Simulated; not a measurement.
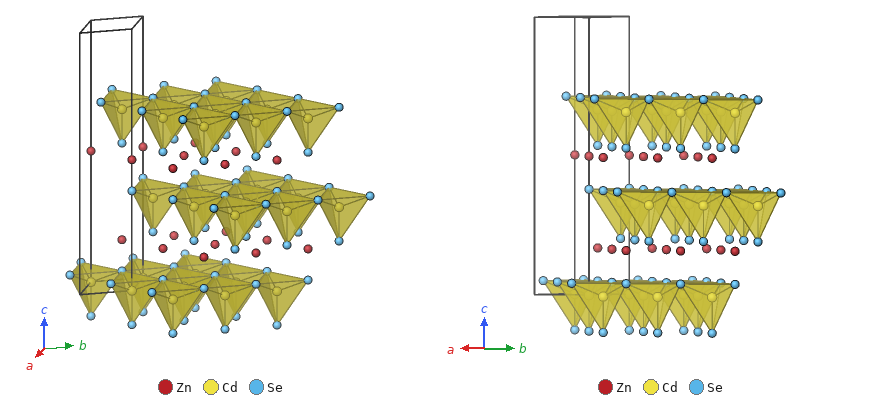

Polyhedra are drawn about Cd (bonds: Cd–Se below 3 Å); other atoms are plain spheres. Two views of the same piece.

ZnCdSe2 (space group R3m, No. 160). Coordinates: the input geometry of an electronic-structure calculation (not necessarily at equilibrium).

What figure surrounds each Cd atom, and what does it share with the other drawn polyhedra?

Cd: CdSe4 tetrahedron, sharing corners with six neighbours.

What is the connectivity of the polyhedra: isolated, groups, chains, layers or framework?

They form layers of corner-sharing tetrahedra parallel to (001). Their corner atoms also have Zn as close neighbours (those links are not drawn).

The LDA single point behind this (4 atoms in its input) was stopped at its time limit after 50 s of wall time on one thread (processor not recorded). The program was a development build.
